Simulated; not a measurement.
# Calculations on ZrO₂

### Relaxation

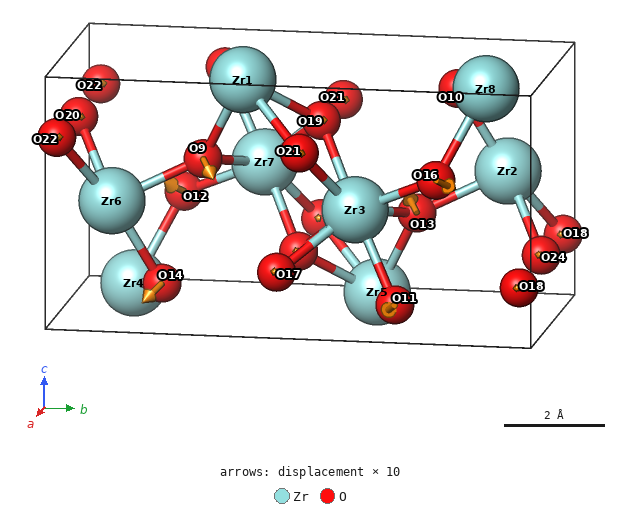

A relaxation of crystalline ZrO2 (set up in Pbca). The starting structure is drawn; orange arrows show the displacements (the part carried along by the change of the cell is left out), 10 times their true length.

A ball-and-stick model of the cell of the calculation, seen slightly off an axis.

Case: volume × 0.94, shape and atoms relaxed.

Method: DFT r2SCAN, scalar-relativistic, plane waves, PAW. (plane-wave cutoff 500 eV; k-point mesh 6 × 4 × 4; occupations gaussian; smearing width 0.02 eV; no spin polarisation; cell relaxed at fixed volume; force threshold 0.01 eV/Å; at most 30 steps)

Question: Atoms of which element are displaced furthest, and by how much?

Answer: Oxygen: up to 0.071 Å, against 0.006 Å for zirconium.

Question: What happened in the run?

Answer: The largest moves relative to the cell, 0.071 Å, are those of O atoms. Largest moves by element: O 0.071 Å, Zr 0.006 Å. The drawn cell changes at constant volume: a 4.986 → 4.970 Å (−0.3 %), b 9.879 → 9.871 Å (−0.1 %), c 5.176 → 5.197 Å (+0.4 %). Near-neighbour distances that change, for instance: O–Zr 2.160 → 2.180 Å, Zr–Zr 3.363 → 3.343 Å, O–Zr 2.140 → 2.148 Å, O–Zr 2.091 → 2.098 Å. The space group stays Pbca (No. 61). Over 5 accepted moves (6 points after the start) the energy falls by 36.9 meV per cell of the calculation. Largest force component: 0.093 eV/Å at the start, 0.001 eV/Å at the end. The pressure goes from 16.56 to 14.96 GPa. The SCF was repeated once at an unchanged geometry on a basis and grid sized afresh for the cell, which shifted the energy by less than 0.05 meV per cell of the calculation at most.

### Relaxation

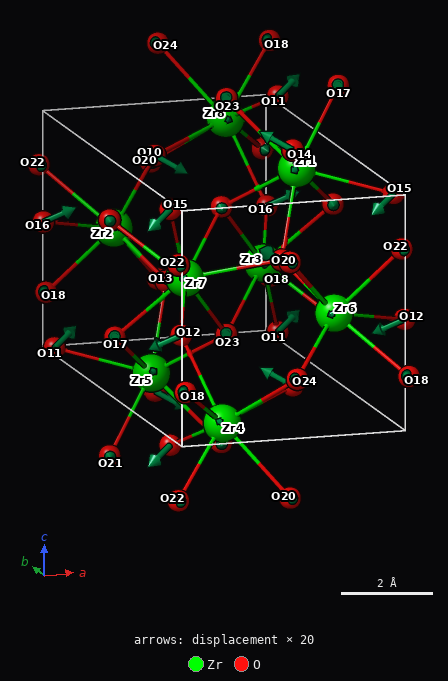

A relaxation of crystalline ZrO₂ (set up in Pbca). The starting structure is drawn; green arrows show the displacements, 20 times their true length.

Style: ball-and-stick. Shown: the cell of the calculation, slightly off an axis.

Case: volume × 1.03, shape and atoms relaxed.

These are results of an electronic-structure code, DFT r2SCAN, scalar-relativistic, plane waves, PAW, not measurements. Settings: plane-wave cutoff 500 eV; k-point mesh 6 × 4 × 4; occupations gaussian; smearing width 0.02 eV; no spin polarisation; cell relaxed at fixed volume; force threshold 0.01 eV/Å; at most 30 steps.

Atoms of which element are displaced furthest, and by how much?

Answer. Oxygen: up to 0.044 Å, against 0.009 Å for zirconium.

What happened in the run?

Answer. After 5 accepted moves (6 points after the start) the energy has fallen by 18.6 meV per cell of the calculation. The largest force component goes from 0.084 to 0.0018 eV/Å. The pressure goes from −7.01 to −6.31 GPa. At 1 point the geometry stayed and the basis and grid were re-selected for the new cell (energy shift of less than 0.05 meV per cell of the calculation at most each time). The largest moves relative to the cell, 0.044 Å, are those of O atoms. By element the largest moves are O 0.044 Å, Zr 0.009 Å. The drawn cell changes at constant volume: a 5.150 → 5.156 Å (+0.1 %), b 10.193 → 10.196 Å (0.0 %), c 5.322 → 5.314 Å (−0.2 %). Among the contacts that change: Zr–Zr 3.486 → 3.506 Å, O–Zr 2.228 → 2.244 Å, O–Zr 2.197 → 2.186 Å, O–Zr 2.212 → 2.203 Å. The space group stays Pbca (No. 61).

### A change

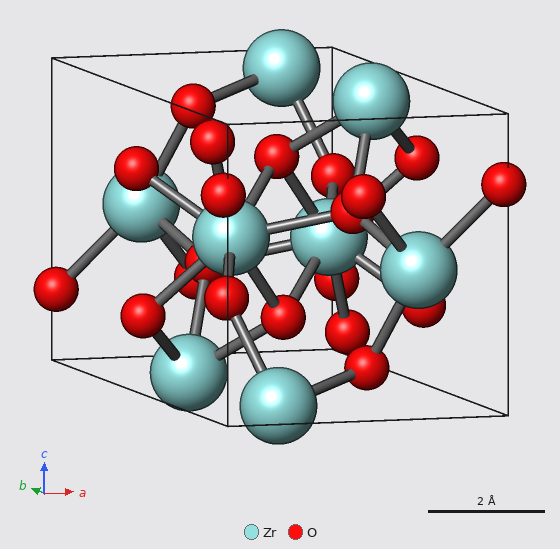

The starting point is solid ZrO2 (set up in Pbca). Style: ball-and-stick. Shown: the cell of the calculation, slightly off an axis.

These are results of an electronic-structure code, DFT r2SCAN, scalar-relativistic, plane waves, PAW, not measurements. (plane-wave cutoff 500 eV; k-point mesh 6 × 4 × 4; occupations gaussian; smearing width 0.02 eV; no spin polarisation)

Change: The volume is changed by −9.0 %. The cell's shape and the atoms are relaxed at that volume.

Predict the response.

The volume changes by −9.0 %, with a 5.099 → 4.888 Å (−4.1 %), b 10.093 → 9.766 Å (−3.2 %), c 5.270 → 5.170 Å (−1.9 %). The largest moves relative to the cell, 0.21 Å, are those of O atoms. By element the largest moves are O 0.21 Å, Zr 0.02 Å. Near-neighbour distances before and after: O–Zr 2.206 → 2.115 Å, O–Zr 2.157 → 2.080 Å, O–Zr 2.232 → 2.179 Å, O–Zr 2.050 → 1.999 Å. The space group stays Pbca (No. 61). It costs 71.1 meV per atom. The pressure goes from 0.0 to 23.4 GPa.

Drawn alike, the variant:

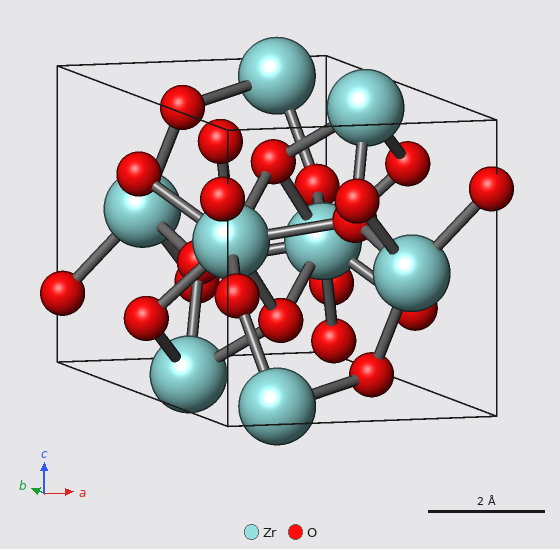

Wall times with 24 atoms in the input: r2SCAN cell relaxation, 2.2 min; r2SCAN fixed-volume relaxation (3 runs), 2.8 to 3 min each. They ran on 4 threads of Intel Xeon 6975P-C (Granite Rapids). Launch command: `dft run input.yaml --threads 4 --pin off --max-ram 10240MiB --backend cpu --events-out ev --progress --plain --runs-dir out`. This isn't a like-for-like benchmark. The hosts were shared with other jobs. The program was a development build.
